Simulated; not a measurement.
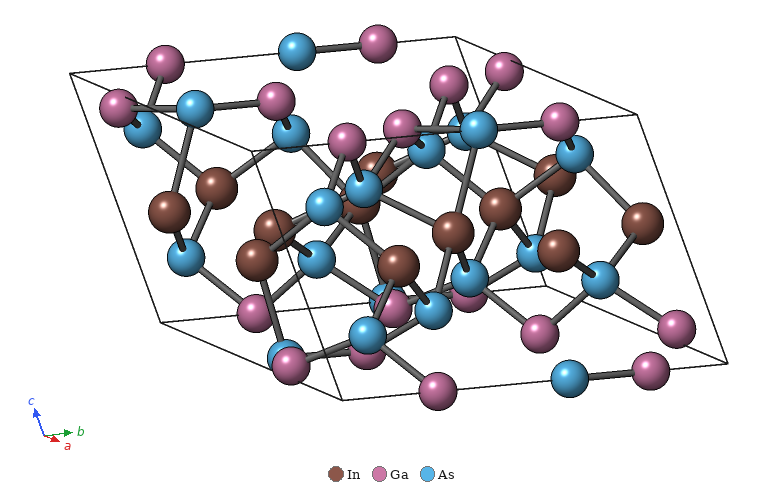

View slightly off an axis, drawn as a ball-and-stick model. The outline marks the conventional unit cell.

Cell dimensions are a = 11.721 Å, b = 11.721 Å, c = 8.319 Å, α = 90.00°, β = 134.79°, γ = 90.00°.

Connected in the drawing: As–Ga up to 3.13 Å, As–In up to 3.38 Å (cut-off distances).

The composition is In$_{4}$Ga$_{4}$As$_{7}$.

### What kind of lattice is this?

Base-centred monoclinic.

### Is the bonded network molecular, chain-like, layered or three-dimensional?

The bonds build a three-dimensional framework.

It derives from a structure listed in the Materials Project. Later steps of the study changed the cell or its atoms. The atoms were relaxed in a fixed cell with DFT PBEsol, scalar-relativistic, plane waves, PAW.

The PBEsol relaxation behind this (15 atoms in its input) needed 8.3 min of wall time on 4 threads of Arm Neoverse V1, with a peak memory of 1.9 GiB. The host was shared, and the program was a development build.
